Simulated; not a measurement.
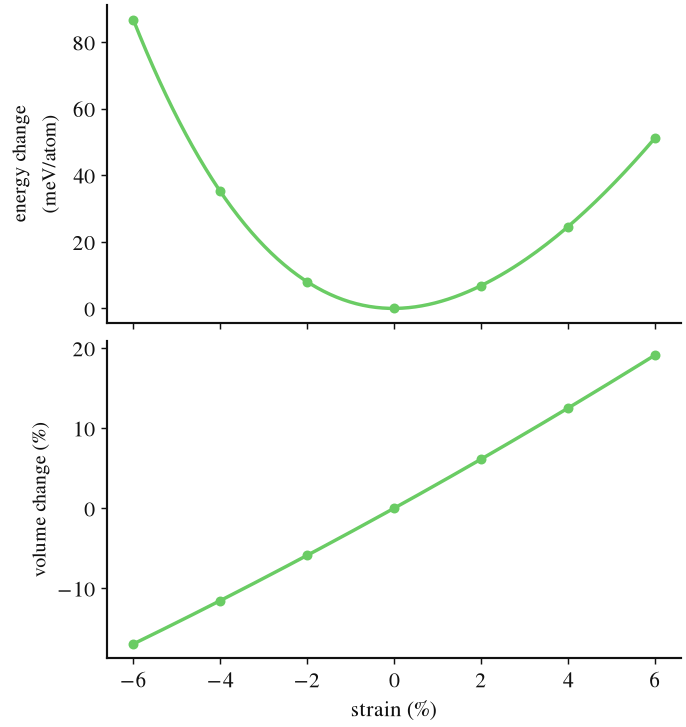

Figure. Energy change and volume change against strain for LiHg, space group Pm-3m (No. 221).

The energy rises on both sides of the starting structure, which is therefore a minimum along this path. The energy change is 86.74 meV/atom at strain −6 % and 51.07 meV/atom at 6 %; the lowest computed point is at strain 0 % (0.00 meV/atom), and no other minimum shows. The volume change rises from −16.94 % at strain −6 % to 19.10 % at 6 %. The solid is metallic at every point.

Calculation: energy, stress and cell of a relaxed crystal along a series of strains, atoms and what the cell freedom names relaxed within the symmetry; plane waves with PAW datasets, Γ-centred k mesh; energies extrapolated to zero smearing. Level: r2SCAN, no spin polarisation.

wave cutoff 500 eV; k mesh 12×12×12; occupations Gaussian; smearing width 0.1 eV; strain kind isotropic; cell freedom cell held, all vectors scaled.

Structure:
```
CELL_PARAMETERS angstrom
3.29486 0.00000 0.00000
0.00000 3.29486 0.00000
0.00000 0.00000 3.29486
ATOMIC_POSITIONS crystal
Li 0.00000 0.00000 0.00000
Hg 0.50000 0.50000 0.50000
```

Timing: 7 timed runs behind this (r2SCAN single point; inputs of 2 atoms) took 2.5 to 4.6 s of wall time each (median 3.4 s), on one thread (processor not recorded). The program was a development build.
